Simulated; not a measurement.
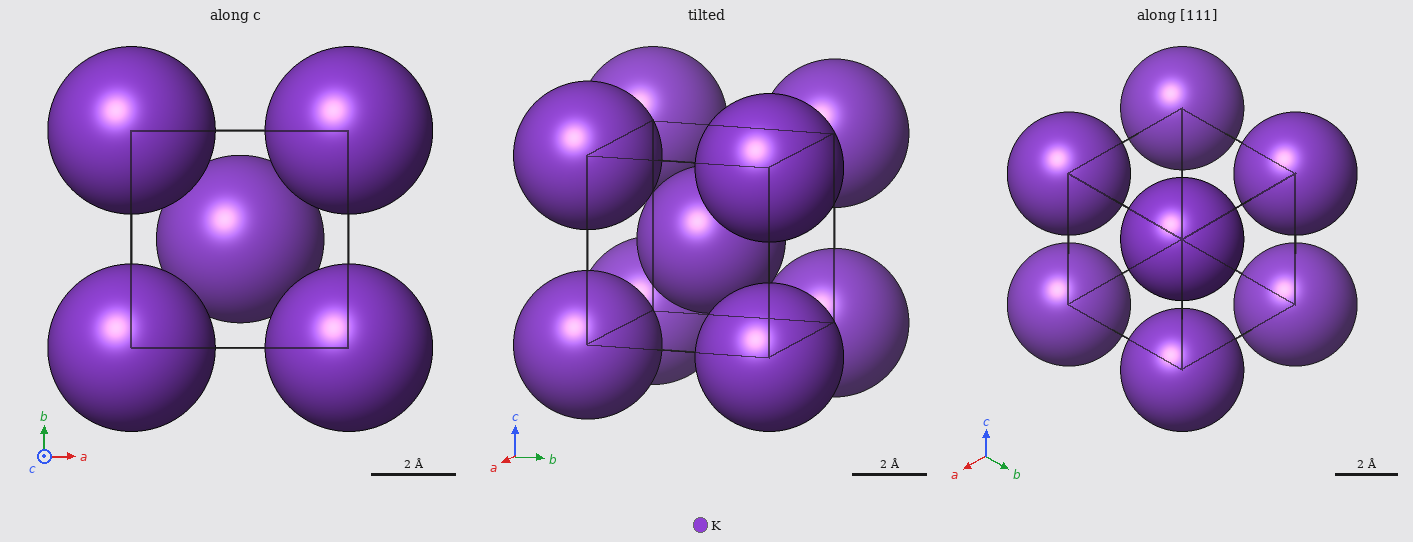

View along the c axis, slightly off an axis and along [111], drawn as a space-filling model. The parallelepiped is the conventional unit cell. Cell: a = 5.236 Å, b = 5.236 Å, c = 5.236 Å, α = 90.00°, β = 90.00°, γ = 90.00°.

- The element is potassium.
- Space group: Im-3m (No. 229). Lattice: body-centred cubic.
- Structure type: body-centred cubic (W type).
- The cell holds two atoms.
- Around each K lie eight K in a cubic arrangement at about 4.5 Å.

Its origin is a measured structure from the Crystallography Open Database. Earlier steps of the study may have refined or changed the cell and positions. The program was used for an electronic-structure calculation on it.

A run of the PBEsol single point behind this (2 atoms in its input) took 7.7 s of wall time on one thread of Arm Neoverse V1, with a peak memory of 0.38 GiB. The host was shared, and the program was a development build.
